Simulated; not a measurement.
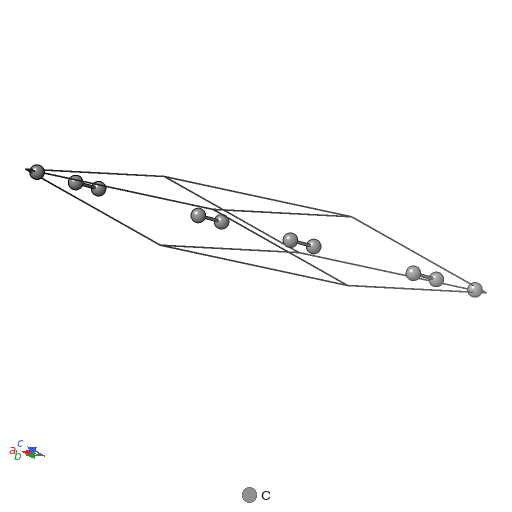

System: C, space group R-3m (No. 166). The picture shows the cell.

Structure:
```
CELL_PARAMETERS angstrom
1.25567 0.72496 10.33600
-1.25567 0.72496 10.33600
0.00000 -1.44992 10.33600
ATOMIC_POSITIONS crystal
C 0.02482 0.02482 0.02482
C 0.97518 0.97518 0.97518
C 0.10870 0.10870 0.10870
C 0.89130 0.89130 0.89130
C 0.15837 0.15837 0.15837
C 0.84163 0.84163 0.84163
C 0.37485 0.37485 0.37485
C 0.62515 0.62515 0.62515
C 0.42533 0.42533 0.42533
C 0.57467 0.57467 0.57467
```

Displacement pattern for amplitude 1 (x, y, z for each atom, in the order of the cell):
```csv
atom,x,y,z
C1,-0.65,-0.65,0.00
C2,-0.65,-0.65,0.00
C3,0.32,0.32,0.00
C4,0.32,0.32,0.00
C5,0.71,0.71,0.00
C6,0.71,0.71,0.00
C7,-0.56,-0.56,0.00
C8,-0.56,-0.56,0.00
C9,0.18,0.18,0.00
C10,0.18,0.18,0.00
```

How it was computed, with an electronic-structure code: a normal mode of the cell frozen into a crystal at growing amplitude, by plane-wave density functional theory with PAW datasets, free energies less that of the undisturbed cell, pressure positive in compression; scalar-relativistic. Level: r2SCAN, no spin polarisation.

wave cutoff 500 eV; k mesh 12×12×12; occupations Gaussian; smearing width 0.05 eV; k shift (0, 0, 0) (mesh steps); start relaxed.

The points at mode amplitude −0.09, −0.03, 0.06 and 0.12 follow from computed ones by symmetry.

What does the calculation give for the energy change, force along the mode and pressure against mode amplitude? The mode amplitude takes the values −0.120, −0.090, −0.060, −0.030, 0.000, 0.015, 0.030, 0.045, 0.060, 0.075, 0.090, 0.105, 0.120 Å.

The energy rises on both sides of the starting structure, which is therefore the lowest of these points. The energy change is 205.8 meV/cell at mode amplitude −0.120 Å and 205.8 meV/cell at 0.120 Å; the lowest computed point is at mode amplitude 0.000 Å (0.0 meV/cell), and no other minimum shows. The force along the mode falls from 3.43 eV/Å at mode amplitude −0.120 Å to −3.43 eV/Å at 0.120 Å, and changes sign near 0.000 Å. The pressure goes from 0.153 GPa at mode amplitude −0.120 Å to 0.153 GPa at 0.120 Å, not monotonically, with a low of 0.003 GPa at 0.000 Å. The harmonic force constant k (E = k x²/2 near the start) is 28.6 eV/Å².

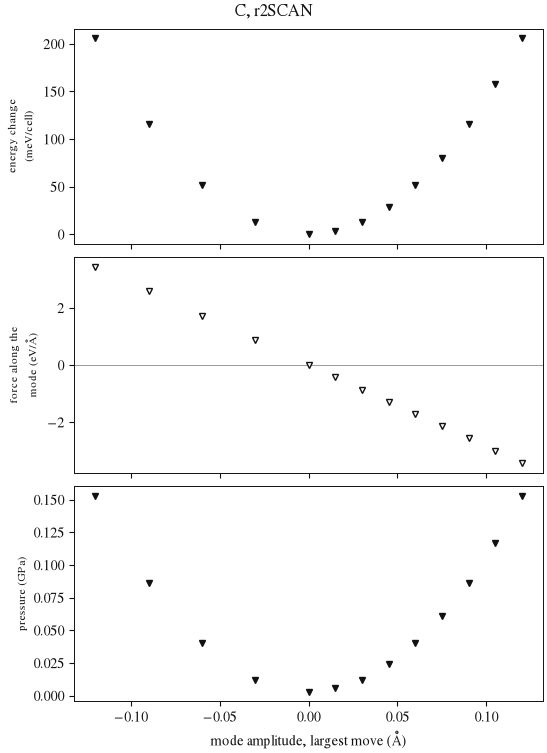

Timing: 8 of the runs behind this (r2SCAN single point; inputs of 10 atoms) took 8.5 to 67 s of wall time each (median 37 s), on 2 threads of AMD EPYC 9R45 (Zen 5) or Intel Xeon 6975P-C (Granite Rapids). Launch command: `dft run input.yaml --threads 2 --pin off --max-ram 5120MiB --backend cpu --events-out ev --progress --plain --runs-dir out`. The hosts were shared, and the program was a development build.
